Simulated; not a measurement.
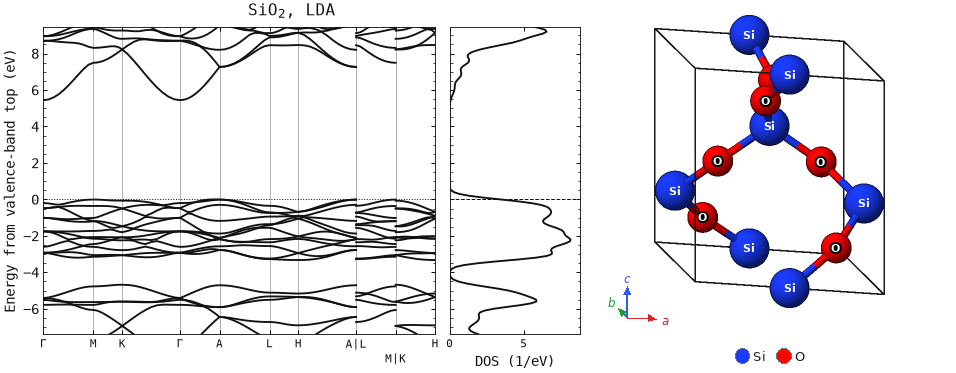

Band structure and density of states, beside the structure. Energies are counted from the top of the valence band. The DOS curve is built from the levels of the k mesh with Gaussians 0.55 eV wide, which also blur the band edges; ripples of that width can come from the mesh.

Input of the run:

```yaml
crystal:
  lattice:
    - [5.0605222284, 0.0, 0.0]
    - [-2.5302611142, 4.3825408062, 0.0]
    - [0.0, 0.0, 5.54135331]
  atoms:
    - { symbol: Si, position: [0.5, 0.0, 0.0] }
    - { symbol: Si, position: [0.5, 0.5, 0.6666666667] }
    - { symbol: Si, position: [0.0, 0.5, 0.3333333333] }
    - { symbol: O, position: [0.20860537, 0.79139463, 0.1666666667] }
    - { symbol: O, position: [0.20860537, 0.41721074, 0.5] }
    - { symbol: O, position: [0.41721074, 0.20860537, 0.8333333333] }
    - { symbol: O, position: [0.79139463, 0.20860537, 0.1666666667] }
    - { symbol: O, position: [0.79139463, 0.58278926, 0.5] }
    - { symbol: O, position: [0.58278926, 0.79139463, 0.8333333333] }
hamiltonian:
  xc: lda
  pseudopotentials: { kind: paw }
kpoints:
  mp_grid: { grid: [6, 6, 5] }
  band_path:
    path:
      - [[0.0, 0.0, 0.0], [0.5, 0.0, 0.0], [0.3333333333, 0.3333333333, 0.0], [0.0, 0.0, 0.0], [0.0, 0.0, 0.5], [0.5, 0.0, 0.5], [0.3333333333, 0.3333333333, 0.5], [0.0, 0.0, 0.5]]
      - [[0.5, 0.0, 0.5], [0.5, 0.0, 0.0]]
      - [[0.3333333333, 0.3333333333, 0.0], [0.3333333333, 0.3333333333, 0.5]]
    npoints: 10
scf:
  occupations: { method: fermi_dirac, width: 0.05 }
  n_extra_bands: 22
output:
  forces: true
  stress: true
  eigenvalues: true
  fatbands: true
  write_density: true
  write_potential: true
  elf: true
  volumetric_format: npy
```

System: SiO₂, space group P6_422 (No. 181), 9 atoms in the cell.

Level of theory: LDA, built-in PAW, no spin polarisation, no spin-orbit coupling, 6×6×5 k mesh, 420 eV cutoff.

Metal, semiconductor or insulator, and what is the gap?

Answer. The material is gapped. The gap along this path is 5.44 eV and indirect, from the valence-band top between Γ and A to the conduction-band bottom at Γ; the smallest direct gap is 5.64 eV, at Γ. At M the top valence band lies only 0.01 eV lower.

What are the direct gaps at K, M and A?

Answer. The direct gaps are 8.30 eV at K, 7.50 eV at M and 7.27 eV at A.

The PAW data sets were made with another functional. LDA, GGA and most meta-GGA functionals understate gaps. The usual form of SiO2 is α-quartz.

Time and hardware: the LDA band structure behind this (9 atoms in its input) took 14 s on 4 threads of Arm Neoverse V2, with a peak memory of 0.59 GiB. The command was `dft run input.yaml --threads 4 --pin off --max-ram 11264MiB --backend cpu --events-out ev --progress --plain --runs-dir out`. The host was shared, so the time is rough. The program was a development build.
